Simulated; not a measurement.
Take the following structure.

```xyz
4
Lattice="3.7916 0.0000 0.0000 0.0000 3.7916 0.0000 0.0000 0.0000 3.7916" Properties=species:S:1:pos:R:3 pbc="T T T"
Ir    0.0000    0.0000    0.0000
Ir    0.0000    1.8958    1.8958
Ir    1.8958    0.0000    1.8958
Ir    1.8958    1.8958    0.0000
```

Q: Interpret the file: composition, symmetry and coordination.

A: The element is iridium. Its lattice is face-centred cubic, its space group Fm-3m (No. 225). This arrangement goes by the name face-centred cubic (Cu type). The cell holds four atoms. Each Ir is bonded to twelve Ir in a cuboctahedral arrangement at 2.68 Å. The bonds build a three-dimensional framework.

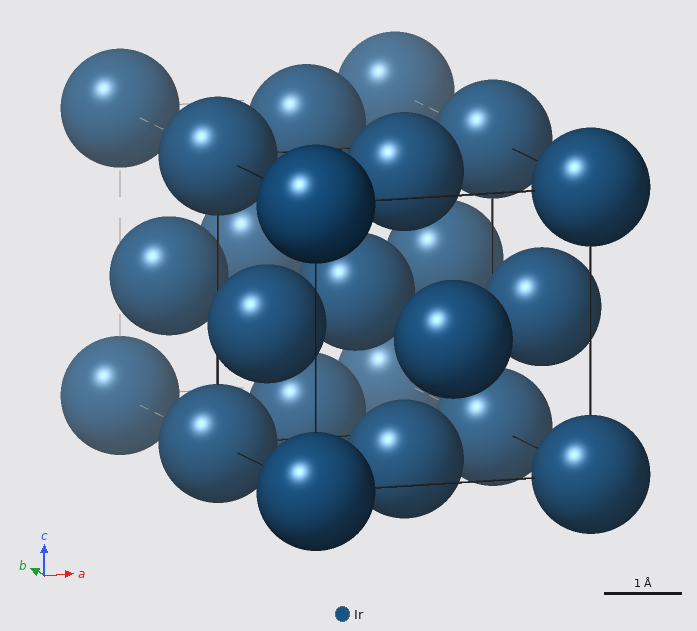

An orthographic spheres-only view of the structure, slightly off an axis. One conventional unit cell is drawn solid; the view covers 1×2×1 cells.

The initial geometry was a structure based on an entry of the Crystallography Open Database. The cell was then strained or its atoms displaced on purpose. The program was used for an electronic-structure calculation on it.

At this level of theory the cell isn't at rest (compressed, at 25 GPa), so its distances can differ from those at equilibrium, the more so the softer the solid.

Cost: a run of the PBE single point behind this took 2.9 s (wall time) on one thread of Arm Neoverse V1. The command was `dft run input.yaml --threads 1 --pin off --max-ram 2560MiB --backend cpu --events-out ev --progress --plain --runs-dir out`. The host was shared with other jobs. The program was a development build.
